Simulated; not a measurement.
AlCu3 (slab)

The calculation's input:

```
crystal:
  lattice:
    - [3.6869279024, 0.0, 0.0]
    - [0.0, 3.6869279024, 0.0]
    - [0.0, 0.0, 27.9042476583]
  atoms:
    - { symbol: Cu, position: [0.5, 0.0, 0.2687762842] }
    - { symbol: Cu, position: [0.0, 0.5, 0.2687762842] }
    - { symbol: Al, position: [0.0, 0.0, 0.334840203] }
    - { symbol: Cu, position: [0.5, 0.5, 0.334840203] }
    - { symbol: Cu, position: [0.5, 0.0, 0.4009041218] }
    - { symbol: Cu, position: [0.0, 0.5, 0.4009041218] }
    - { symbol: Al, position: [0.0, 0.0, 0.4669680406] }
    - { symbol: Cu, position: [0.5, 0.5, 0.4669680406] }
    - { symbol: Cu, position: [0.5, 0.0, 0.5330319594] }
    - { symbol: Cu, position: [0.0, 0.5, 0.5330319594] }
    - { symbol: Al, position: [0.0, 0.0, 0.5990958782] }
    - { symbol: Cu, position: [0.5, 0.5, 0.5990958782] }
    - { symbol: Cu, position: [0.5, 0.0, 0.665159797] }
    - { symbol: Cu, position: [0.0, 0.5, 0.665159797] }
    - { symbol: Al, position: [0.0, 0.0, 0.7312237158] }
    - { symbol: Cu, position: [0.5, 0.5, 0.7312237158] }
basis:
  ecutwfc: 420
kpoints:
  mp_grid: { grid: [9, 9, 1] }
hamiltonian:
  xc: pbe
scf:
  occupations: { method: gaussian, width: 0.1 }
output:
  forces: true
  stress: true
  eigenvalues: true
  write_density: true
  write_potential: true
  elf: true
  volumetric_format: npy
efield:
  axis: 3
  dipole_correction: true
  ramp_width: 0.04
```

Launched as:

```sh
dft run input.yaml --threads 2 --pin off --max-ram 5120MiB --backend cpu --events-out ev --progress --plain --runs-dir out
```

Not relaxed (largest force component 0.4 eV/Å); computed without spin polarisation.

Computed with DFT PBE, scalar-relativistic, plane waves, PAW.

Question: Predict the valence pseudo-density and electron localisation function between the atoms.

Answer: Al–Cu (2.61 Å): ρ at the midpoint is about 0.25 e/Å³; the ELF is about 0.40 at the midpoint.

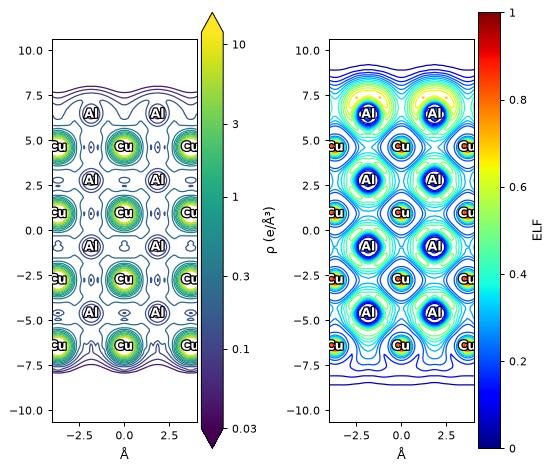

Computed valence pseudo-density and electron localisation function on the (010) plane of the calculation cell, a cut from vacuum to vacuum, in this order. 

Timing: the PBE single point behind this (16 atoms in its input) needed 1.8 min (wall time) on 2 threads of Intel Xeon at 2.5 GHz (Skylake/Cascade Lake), with a peak memory of 1.2 GiB. The host was shared, so the time is rough. The program was a development build.
